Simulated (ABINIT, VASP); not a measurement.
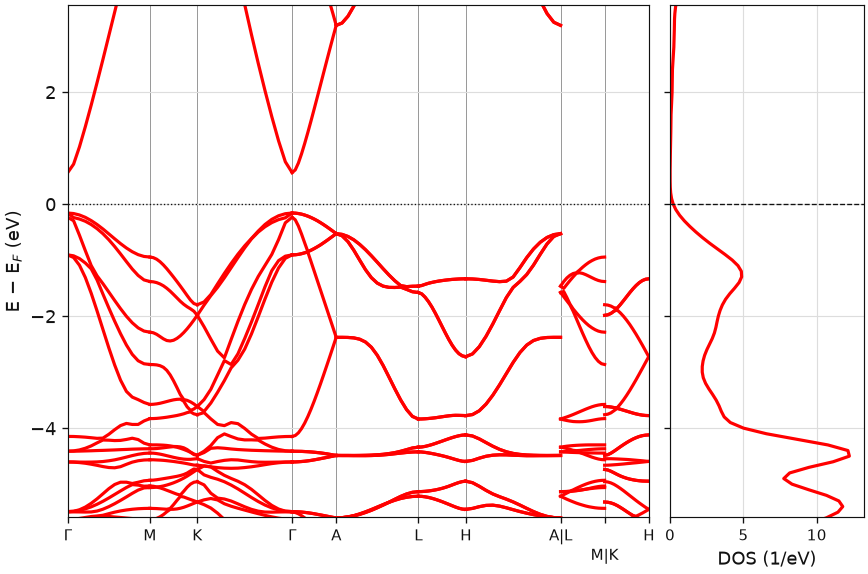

Band structure and density of states. Energies are counted from the Fermi level. The DOS curve is built from the levels of the k mesh with Gaussians 0.55 eV wide, which also blur the band edges; ripples of that width can come from the mesh.

Which of these calculations gave it?
A. MoP, space group P-6m2 (No. 187), 2 atoms in the cell (a = 3.223 Å, c = 3.191 Å (hexagonal axes)); PBE
B. wurtzite ZnO, space group P6_3mc (No. 186), 4 atoms in the cell (a = 3.286 Å, c = 5.302 Å (hexagonal axes)); PBE
C. wurtzite ZnS, space group P6_3mc, 4 atoms in the cell (a = 3.811 Å, c = 6.234 Å (hexagonal axes)); rSCAN

B. The bands leave a gap. The gap along this path is 0.72 eV and direct: both edges lie at Γ. Two bands meet at the valence-band top at Γ: it is doubly degenerate (spin aside). The next level lies only 0.07 eV lower. The direct gaps are 0.72 eV at Γ and 3.72 eV at A. A hexagonal (primitive) lattice: the path Γ–M–K–Γ–A–L–H–A|L–M|K–H runs through the special points of its Brillouin zone.

VASP 6.6.1; PBE, VASP PAW PBE potentials, release 64 (Zn, O), no spin polarisation, no spin-orbit coupling, 12×12×8 k mesh, 450 eV cutoff, Gaussian smearing of 0.02 eV.

LDA, GGA and most meta-GGA functionals understate gaps. The cell was derived from a database entry in an earlier step, so it needn't be the measured one.

Wall times: PBE band structure in ABINIT (2 atoms), 34 s on one thread of Arm Neoverse V2. Each time covers all that its run computed. The hosts were shared, so the times are rough.
